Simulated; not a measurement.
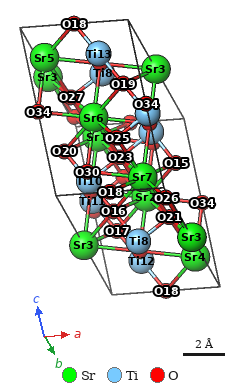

This is the input geometry for a relaxation of a defect cell of composition Sr7Ti7O20. The picture is a ball-and-stick view of the cell of the calculation (origin shifted), seen from a free direction.

Method: DFT PBEsol, scalar-relativistic, plane waves, PAW.

The input:
```yaml
crystal:
  lattice:
    - [-3.8911418854, 3.8911418854, -3.8911418854]
    - [7.7822837707, 3.8911418854, 0.0]
    - [0.0, -7.7822837707, -3.8911418854]
  atoms:
    - { symbol: Sr, position: [0.8571428571, 0.4285714286, 0.1428571429] }
    - { symbol: Sr, position: [0.1428571429, 0.5714285714, 0.8571428571] }
    - { symbol: Sr, position: [0.5714285714, 0.2857142857, 0.4285714286] }
    - { symbol: Sr, position: [0.4285714286, 0.7142857143, 0.5714285714] }
    - { symbol: Sr, position: [0.7142857143, 0.8571428571, 0.2857142857] }
    - { symbol: Sr, position: [0.0, 0.0, 0.0] }
    - { symbol: Sr, position: [0.2857142857, 0.1428571429, 0.7142857143] }
    - { symbol: Ti, position: [0.0725477948, 0.288555087, 0.4290905887], spin: 1.0 }
    - { symbol: Ti, position: [0.3609227622, 0.4273363484, 0.1489253316], spin: 1.0 }
    - { symbol: Ti, position: [0.7857142857, 0.1428571429, 0.7142857143] }
    - { symbol: Ti, position: [0.6428571429, 0.5714285714, 0.8571428571] }
    - { symbol: Ti, position: [0.9285714286, 0.7142857143, 0.5714285714] }
    - { symbol: Ti, position: [0.2142857143, 0.8571428571, 0.2857142857] }
    - { symbol: Ti, position: [0.5, 0.0, 0.0] }
    - { symbol: O, position: [0.5, 0.5, 0.0] }
    - { symbol: O, position: [0.9285714286, 0.2142857143, 0.5714285714] }
    - { symbol: O, position: [0.7857142857, 0.6428571429, 0.7142857143] }
    - { symbol: O, position: [0.0714285714, 0.7857142857, 0.4285714286] }
    - { symbol: O, position: [0.3571428571, 0.9285714286, 0.1428571429] }
    - { symbol: O, position: [0.6428571429, 0.0714285714, 0.8571428571] }
    - { symbol: O, position: [0.3571428571, 0.4285714286, 0.6428571429] }
    - { symbol: O, position: [0.6428571429, 0.5714285714, 0.3571428571] }
    - { symbol: O, position: [0.0714285714, 0.2857142857, 0.9285714286] }
    - { symbol: O, position: [0.9285714286, 0.7142857143, 0.0714285714] }
    - { symbol: O, position: [0.2142857143, 0.8571428571, 0.7857142857] }
    - { symbol: O, position: [0.5, 0.0, 0.5] }
    - { symbol: O, position: [0.7857142857, 0.1428571429, 0.2142857143] }
    - { symbol: O, position: [0.1428571429, 0.0714285714, 0.3571428571] }
    - { symbol: O, position: [0.4285714286, 0.2142857143, 0.0714285714] }
    - { symbol: O, position: [0.8571428571, 0.9285714286, 0.6428571429] }
    - { symbol: O, position: [0.7142857143, 0.3571428571, 0.7857142857] }
    - { symbol: O, position: [0.0, 0.5, 0.5] }
    - { symbol: O, position: [0.2857142857, 0.6428571429, 0.2142857143] }
    - { symbol: O, position: [0.5714285714, 0.7857142857, 0.9285714286] }
  host:
    lattice:
      - [3.8911418854, 0.0, 0.0]
      - [0.0, 3.8911418854, 0.0]
      - [0.0, 0.0, 3.8911418854]
    atoms:
      - { symbol: Sr, position: [0.0, 0.0, 0.0] }
      - { symbol: Ti, position: [0.5, 0.5, 0.5] }
      - { symbol: O, position: [0.5, 0.0, 0.5] }
      - { symbol: O, position: [0.5, 0.5, 0.0] }
      - { symbol: O, position: [0.0, 0.5, 0.5] }
basis:
  ecutwfc: 420
  xc_grid: 2
kpoints:
  mp_grid: { grid: [3, 3, 3], shift: [0.0, 0.0, 0.0] }
hamiltonian:
  xc: pbesol
scf:
  occupations: { method: gaussian, width: 0.02 }
  lower_state_search: "off"
output:
  forces: true
  stress: false
  eigenvalues: true
  populations: true
  charged_corrections: { defect_position: [0.21428571, 0.35714286, 0.28571429] }
magnetization:
  spin_polarized: true
relax:
  adjacent_minimum: "off"
  f_tol: 0.03
  max_steps: 40
```

Run as
```bash
dft run input.yaml --threads 8 --pin off --max-ram 16384MiB --backend cpu --events-out ev --progress --plain --runs-dir out
```

Where does the relaxation end?

Answer. The energy falls by 0.986 eV per cell of the calculation in 10 geometry steps. The largest force component goes from 2.3 to 0.028 eV/Å. The largest moves, 0.27 Å, are those of O21 and O23. O23 goes roughly along [−1 −1 3]. Largest moves by element: O 0.27 Å, Ti 0.20 Å, Sr 0.10 Å. The cell doesn't change. Among the contacts that change: Sr2–O23 2.751 → 3.014 Å, Sr3–Ti9 3.312 → 3.547 Å, Sr2–O21 2.751 → 2.976 Å, Sr4–Ti9 3.341 → 3.545 Å. Bond angles that change, for instance: O28–Ti8–O32 179.2° → 158.2°, O29–Ti9–O33 176.8° → 158.1°, O21–Ti8–O27 178.8° → 160.7°. The program noted that the starting moments weren't kept. Cost: 12 min on 8 threads of Arm Neoverse V1, with other jobs on the host, peak memory 3.5 GiB.

Step by step:

```csv
step,"E − E(0), meV/atom","largest force component, eV/Å"
0,0.00,2.3017
1,-13.66,0.9065
2,-25.41,0.1660
3,-25.76,0.5257
4,-27.23,0.3499
5,-28.53,0.3980
6,-28.65,0.4479
7,-28.83,0.2563
8,-28.99,0.0482
9,-28.99,0.0332
10,-29.00,0.0278
```

The end point in the same view:

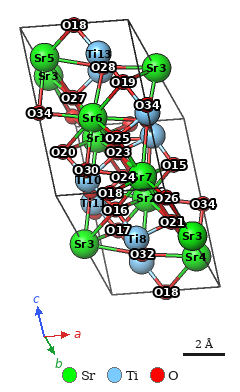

Limits of the set-up: the periodic images lie only 6.7 Å apart, so the values are limited by the cell's size.
